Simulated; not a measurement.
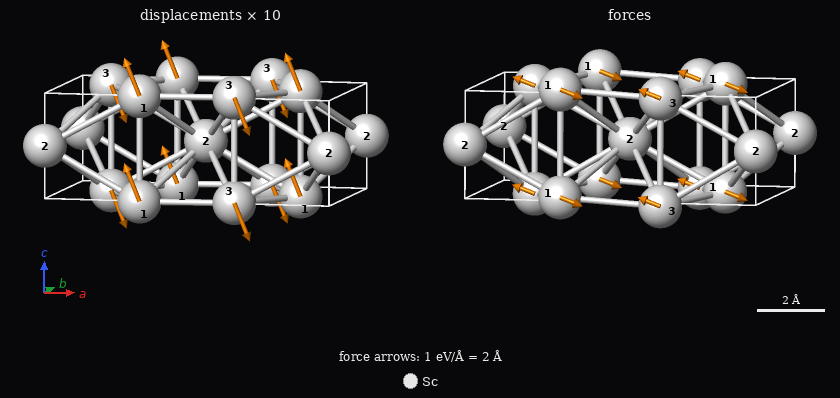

Left: a symmetric starting cell of Sc, with orange arrows for the displacements applied to it (without the part that the change of the cell carries along). Right: the displaced structure with the computed forces. Besides, the cell is strained by +3.8 % along b, +2.7 % along [1 0 3], +2.0 % along [1 0 −2] (volume +8.8 %). The picture is a ball-and-stick view of the conventional cell (2 times the calculation's cell), seen slightly off an axis. Lengths and directions refer to the drawn axes.

The calculation used DFT PBEsol, scalar-relativistic, plane waves, PAW. (plane-wave cutoff 420 eV; k-point mesh 10 × 10 × 14; occupations gaussian; smearing width 0.1 eV; no spin polarisation)

Question: Where do the forces point?

Answer: Atoms are displaced by 0.13 Å relative to the cell: Sc1 0.13 Å in a general direction near [−1 0 3]. No relaxation follows. The starting cell wasn't computed here and needn't be at equilibrium, so the pressure needn't be due to the change alone. Some distances before and after: Sc–Sc 3.305 → 3.484 Å, Sc–Sc 2.938 → 3.107 Å, Sc–Sc 3.334 → 3.436 Å, Sc–Sc 3.319 → 3.397 Å. The space group stays C2/m (No. 12). The pressure is −4.1 GPa (not all of it need come from the change, since the unchanged cell can be under pressure at this level too). The principal stresses (compression positive) are −3.6 GPa along b, −4.0 GPa roughly along c, −4.5 GPa along [1 0 1]. The largest forces, 0.37 eV/Å, act on Sc1 and Sc3; on Sc3 it points along [−1 0 1]. The forces point partly back along the displacements (cosine −0.68).

Time and hardware: the PBEsol single point behind this (3 atoms in its input) needed 71 s of wall time on one thread (processor not recorded). The command was `dft run input.yaml --threads 1 --pin off --max-ram 1331MiB --backend cpu --events-out ev --progress --plain --runs-dir out`. The program was a development build.
